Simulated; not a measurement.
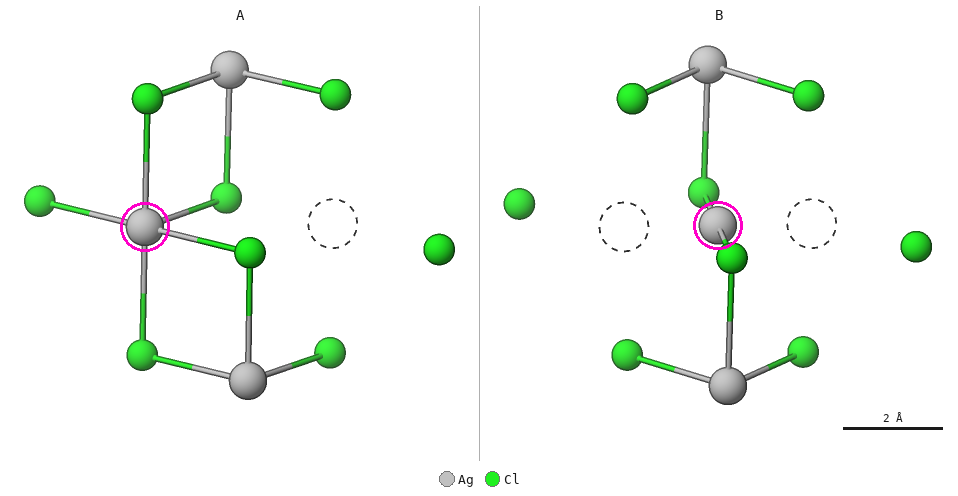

A vacancy jump of silver in AgCl (Fm-3m phase), in a cell of charge −1 (on a uniform background) with 15 atoms, whose images lie 7.7 Å apart. One frame is the relaxed vacancy; in the other the neighbouring Ag atom (ringed) was set half-way along its jump of 3.85 Å and all atoms were relaxed in the symmetry of that start. Dashed circles mark empty sites. A ball-and-stick model of the slice 3.8 Å thick through the jump, out to 4.3 Å from its middle, seen across the jump.

These are results of DFT PBEsol, scalar-relativistic, plane waves, PAW, not measurements. Settings: plane-wave cutoff 420 eV; k-point mesh 4 × 4 × 4; occupations gaussian; smearing width 0.05 eV; no spin polarisation; atoms relaxed in a fixed cell; force threshold 0.02 eV/Å.

What does the half-way point cost?

Frame B is the half-way start after relaxation. It lies 0.30 eV above the relaxed vacancy. The atom stays half-way, on the straight line. The symmetry of the start was kept and can hold it there, so for a path with one hump at the middle this is the barrier or an upper bound to it. There it has 2 Cl as nearest neighbours, the closest at 2.31 Å. The gap on the mesh is 0.83 eV with the relaxed vacancy and 1.07 eV half-way.

Limits of the set-up: the periodic images lie only 7.7 Å apart, so the values are limited by the cell's size; the cell is charged, on a uniform background, and energies carry no finite-size correction.

Of two of the runs behind this (PBEsol relaxation; inputs of 15 atoms), the shorter took 23 s of wall time and the longer 1.8 min, on 4 threads of Arm Neoverse V1. Launch command: `dft run input.yaml --threads 4 --pin off --max-ram 9216MiB --backend cpu --events-out ev --progress --plain --runs-dir out`. The hosts were shared, so the times are rough. The program was a development build.
